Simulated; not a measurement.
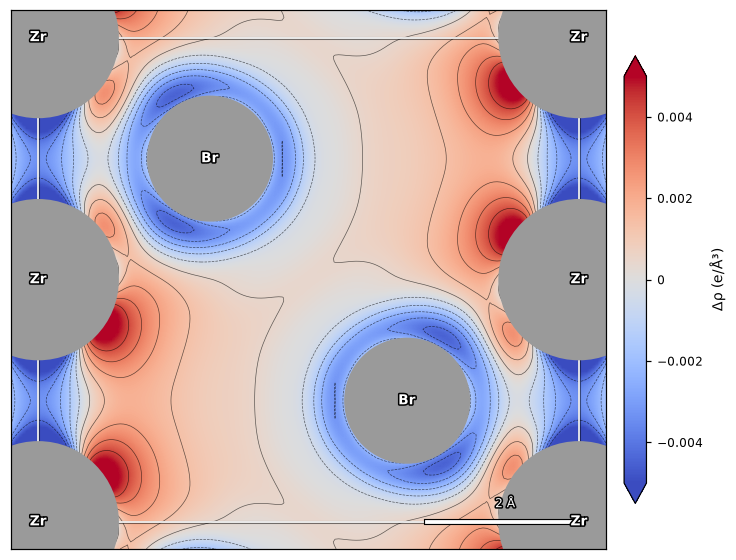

ZrBr$_{3}$: difference of two self-consistent densities at the same geometry, ρ(PBEsol) − ρ(PBE), on the (100) plane of the conventional cell. Grey discs cover the cores, where the PAW densities can't be compared. Cores are masked to 1.0 Å (Zr) and 0.8 Å (Br).

Space group P6_3/mcm. The cell comes from a database of computed structures, not from a measurement.

Both runs: unnamed code, scalar-relativistic, plane waves and PAW, same cutoff, k-points and PAW files (made with PBE).

What differs between the two levels of theory?

Answer. Against PBE, and outside the masked cores, the largest gain lies at the edge of the masked core of Zr, and the largest loss lies at the edge of the masked core of Zr. Bader charges are Zr +1.77 and Br −0.59 e with PBE and Zr +1.75 and Br −0.58 e with PBEsol. At this volume the pressure is 1 GPa with PBE and −1 GPa with PBEsol.

Cost: of two timed runs behind this (inputs of 8 atoms), the shorter needed 44 s of wall time and the longer 46 s, on 2 threads of Arm Neoverse V1. The hosts were shared, and the program was a development build.
